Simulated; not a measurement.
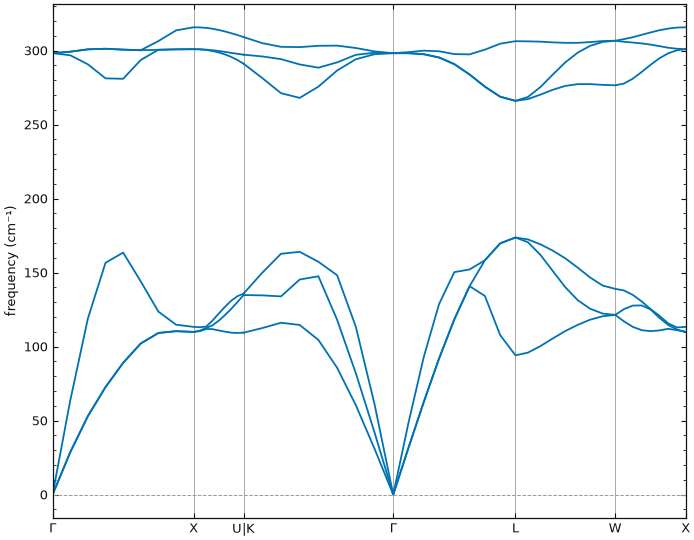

The picture above shows the phonon dispersion along Γ–X–U|K–Γ–L–W–X for ScS, space group Fm-3m (No. 225). Imaginary frequencies are drawn as negative.

The given structure:
```xyz
2
Lattice="0.0000 2.6109 2.6109 2.6109 0.0000 2.6109 2.6109 2.6109 0.0000" Properties=species:S:1:pos:R:3 pbc="T T T"
Sc    2.6109    2.6109    2.6109
S     0.0000    0.0000    0.0000
```

Method: harmonic phonon frequencies at points of high symmetry, interpolated from the force constants of a q mesh with the long-range term in polar insulators, imaginary frequencies are negative; plane waves with PAW datasets, Γ-centred k mesh. Level: PBE, no spin polarisation.

```json
{"setting": "wave cutoff", "value": "420 eV"}
{"setting": "k mesh", "value": "16×16×16"}
{"setting": "occupations", "value": "Fermi–Dirac"}
{"setting": "smearing width", "value": "0.15 eV"}
{"setting": "pressure", "value": "0 GPa"}
{"setting": "phonon method", "value": "linear response"}
{"setting": "q mesh", "value": "4×4×4"}
```

This calculation gives: highest frequency on the path 315.7 cm⁻¹ and lowest frequency at U 109.4 cm⁻¹.

Now the cell is compressed by 2.0 % in volume, to 17.44 Å³/atom. How do these quantities change?

The highest frequency on the path rises from 315.7 to 329.3 cm⁻¹ (+4.3 %) and the lowest frequency at U rises from 109.4 to 111.0 cm⁻¹ (+1.5 %). The shift of the highest frequency on the path amounts to a Grüneisen parameter of 2.09.

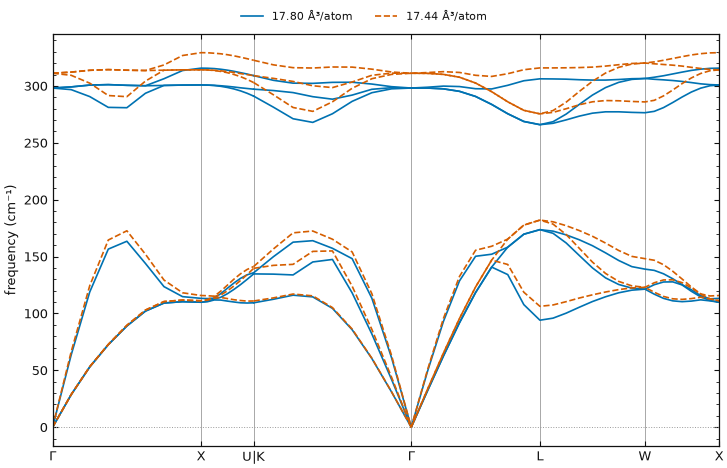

The two results together.

For both, limits of the calculation: metal sensitive to the k mesh; no spin polarisation, a magnetic state may lie lower.

Two timed runs behind this (PBE phonon) needed 15 min of wall time each, on 2 threads (processor not recorded). The program was a development build.
